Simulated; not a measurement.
System: TiAl₃, space group I4/mmm (No. 139).

Starting cell:
```
CELL_PARAMETERS angstrom
-1.92267 1.92267 4.31140
1.92267 -1.92267 4.31140
1.92267 1.92267 -4.31140
ATOMIC_POSITIONS crystal
Ti 0.00000 0.00000 0.00000
Al 0.50000 0.50000 0.00000
Al 0.75000 0.25000 0.50000
Al 0.25000 0.75000 0.50000
```

Displacement pattern for amplitude 1 (x, y, z for each atom, in the order of the cell):
```tsv
atom	x	y	z
Ti1	-0.51	-0.51	0.00
Al2	-0.51	-0.51	0.00
Al3	0.71	0.71	0.00
Al4	0.71	0.71	0.00
```

Computed with an electronic-structure code: a normal mode of the cell frozen into a crystal at growing amplitude, by plane-wave density functional theory with PAW datasets, free energies less that of the undisturbed cell; scalar-relativistic. Level: PBE, no spin polarisation.

wave cutoff 420 eV; k mesh 18×18×18; occupations Gaussian; smearing width 0.15 eV; k shift (0, 0, 0) (mesh steps); start relaxed.

The points at mode amplitude −0.09, −0.03, 0.06 and 0.12 follow from computed ones by symmetry.

What does the calculation give for the energy change against mode amplitude? The mode amplitude takes the values −0.120, −0.090, −0.060, −0.030, 0.000, 0.015, 0.030, 0.045, 0.060, 0.075, 0.090, 0.105, 0.120 Å.

The energy rises on both sides of the starting structure, which is therefore the lowest of these points. The energy change is 116.8 meV/cell at mode amplitude −0.120 Å and 116.8 meV/cell at 0.120 Å; the lowest computed point is at mode amplitude 0.000 Å (0.0 meV/cell). The harmonic force constant k (E = k x²/2 near the start) is 16.5 eV/Å². The phonon wavenumber is 220 cm⁻¹.

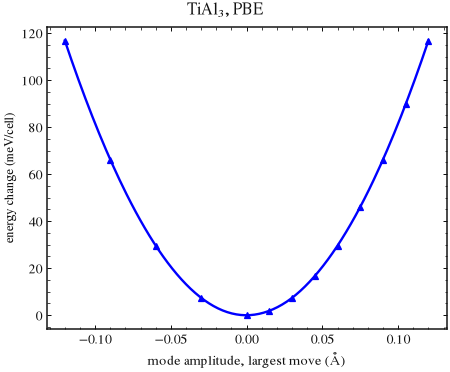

Cost: 9 of the runs behind this (PBE single point; inputs of 4 atoms) took 50 to 57 s of wall time each (median 53 s), on 1 to 2 threads of Arm Neoverse V1 or Intel Xeon at 2.5 GHz (Skylake/Cascade Lake). Launch command of the longest: `dft run input.yaml --threads 1 --pin off --max-ram 2560MiB --backend cpu --events-out ev --progress --plain --runs-dir out`. The hosts were shared with other jobs. The program was a development build.
